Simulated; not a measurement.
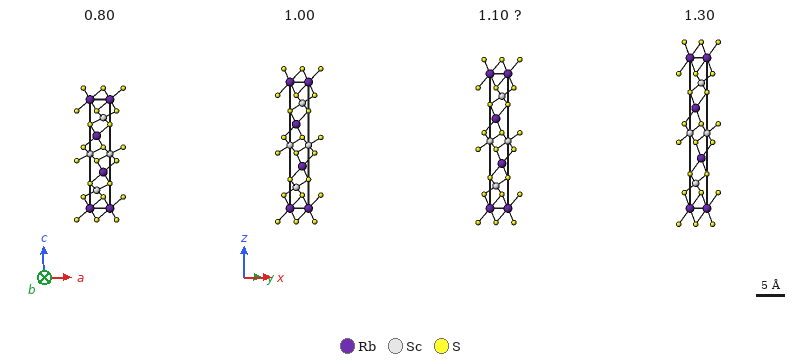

A crystal of RbScS2 (R-3m): the ratio of the cell's length along z to its lengths across, counted as 1 for the reference, is changed at fixed volume (a c/a path), with the atoms kept at their fractional coordinates. x, y and z are the Cartesian axes of the input. A ball-and-stick model of the conventional cell (3 times the calculation's cell), seen along the b axis. Lengths and directions refer to the drawn axes.

Computed with an electronic-structure code, DFT PBE, scalar-relativistic, plane waves, PAW. Settings: plane-wave cutoff 420 eV; k-point mesh 9 × 9 × 9; occupations gaussian; smearing width 0.05 eV; no spin polarisation. Energies (free energies at the smearing named) are counted from the cell as listed in its source, which wasn't relaxed.

```tsv
axial ratio over its reference value	energy change (meV/atom)
0.80	136
0.85	76
0.92	21
0.96	5
1.00	0
1.05	10
1.10	?
1.20	140
1.30	302
```

**Estimate the missing energy from the other rows, and compare with the calculation.**

A straight line between the two neighbours gives 53 meV/atom. A cubic through the four nearest rows (1.00, 1.05, 1.20, 1.30) gives, with Lagrange weights, (−0.3333)(0) + (1.0667)(10) + (0.3333)(140) + (−0.0667)(302) = 37 meV/atom. The calculation gives 37 meV/atom, so the cubic is right to the digits shown and the straight line 16 meV/atom too high, as the curve bends upwards here.

The whole profile:

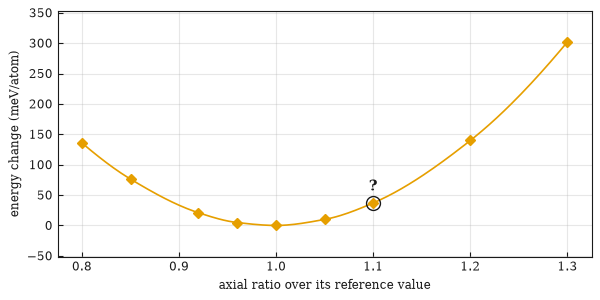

Timing: 9 of the runs behind this (PBE single point; inputs of 4 atoms) took 5 to 6.1 s of wall time each (median 5.3 s), on one thread (processor not recorded). The program was a development build.
